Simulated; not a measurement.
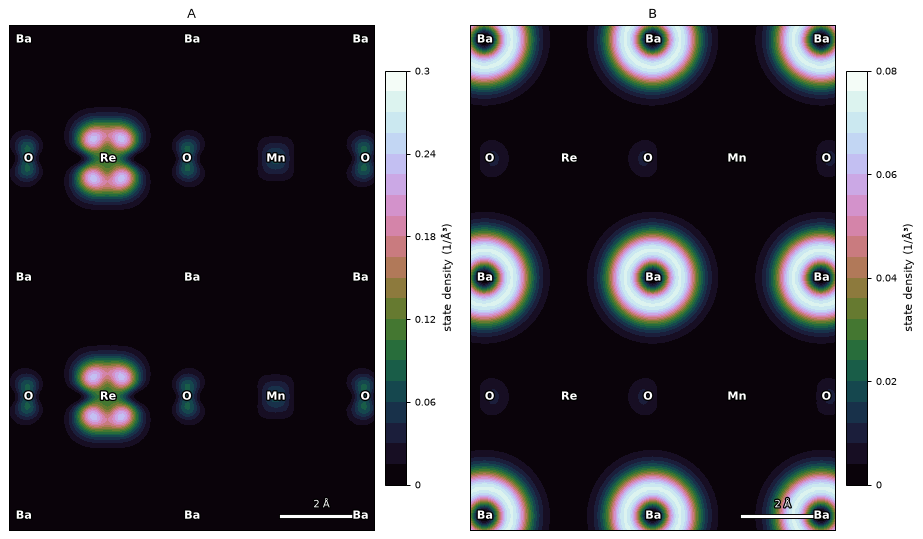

Ba2MnReO6: densities of the states in two energy windows, on the (110) plane of the conventional cell.

Space group Fm-3m; not relaxed (largest force 0.4 eV/Å); the calculation finds a residual pressure of about −14 GPa at this fixed cell; spin-polarised. It comes out metallic at this level (no Hubbard term), which in such compounds can be an artefact. Net moment 4.0 μB in the 10-atom cell of the calculation; other magnetic orders weren't tried. Spin-orbit coupling, left out here, splits and shifts the levels of such heavy elements, by tenths of an eV up to several eV. The cell comes from a database of computed structures, not from a measurement.

The calculation used DFT LDA, scalar-relativistic, plane waves, PAW.

Core electrons are frozen (PAW), so the fields are smoothed inside the atomic spheres.

Match the panels to the energy ranges (zero at the Fermi level): −12.9 to −12.0 eV and 0.0 to +1.2 eV.

Answer. Panel A: 0.0 to +1.2 eV, the empty states just over the Fermi level, mainly Re 5d (55 %) and O 2p (40 %).
Panel B: −12.9 to −12.0 eV, a separate group of bands, mainly Ba 5p (95 %).
The characters are Löwdin shares on a minimal set of atomic orbitals.

Of two timed runs behind this (inputs of 10 atoms), the shorter needed 18 s of wall time and the longer 79 s, on 2 threads of Arm Neoverse N1. Launch command: `dft run input.yaml --threads 2 --pin off --max-ram 4096MiB --backend cpu --events-out ev --progress --plain --runs-dir out`. The hosts were shared, so the times are rough. The program was a development build.
